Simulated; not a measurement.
System: NaNbO₃, space group Pm-3m (No. 221).

Input file:
```
crystal:
  lattice:
    - [3.9292568055, 0.0, 0.0]
    - [0.0, 3.9292568055, 0.0]
    - [0.0, 0.0, 3.9292568055]
  atoms:
    - { symbol: Na, position: [0.0, 0.0, 0.0] }
    - { symbol: Nb, position: [0.5, 0.5, 0.5] }
    - { symbol: O, position: [0.5, 0.5, 0.0] }
    - { symbol: O, position: [0.0, 0.5, 0.5] }
    - { symbol: O, position: [0.5, 0.0, 0.5] }
basis:
  ecutwfc: 420
kpoints:
  mp_grid: { grid: [8, 8, 8] }
hamiltonian:
  xc: pbe
scf:
  occupations: { method: fixed }
output:
  eigenvalues: true
phonons:
  method: dfpt
  dielectric: true
  rigid_motions: translations
  eigenvectors: true
```

Command:
```bash
dft run input.yaml --threads 1 --pin off --max-ram 1228MiB --backend cpu --events-out ev --progress --plain --runs-dir out
```

Calculation: harmonic phonon frequencies at the zone centre with atoms at rest in the given cell, without the long-range term of polar modes, the three translations left out, imaginary frequencies are negative; plane waves with PAW datasets, Γ-centred k mesh. Level: PBE, no spin polarisation.

```csv
setting,value
wave cutoff,420 eV
k mesh,8×8×8
occupations,fixed
pressure,7 GPa
phonon method,linear response
```

Predict the zone-centre optical phonon frequencies (the three acoustic modes are left out).

Three modes are imaginary, the softest at 168.2i cm⁻¹, so the structure is dynamically unstable. The highest mode lies at 558.5 cm⁻¹ (without the field of polar modes). The optical modes lie at 168.2i (×3), 124.9 (×3), 146.4 (×3), 558.5 (×3) cm⁻¹.

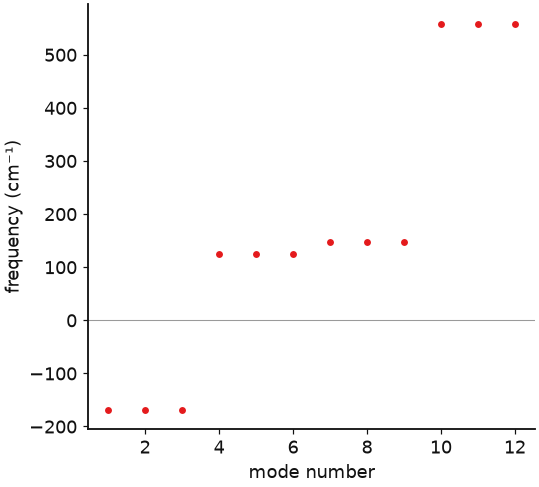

Imaginary frequencies are drawn as negative.

Cost: the PBE phonon run behind this took 8.8 min (wall time) on one thread of Arm Neoverse N1. The host was shared, and the program was a development build.
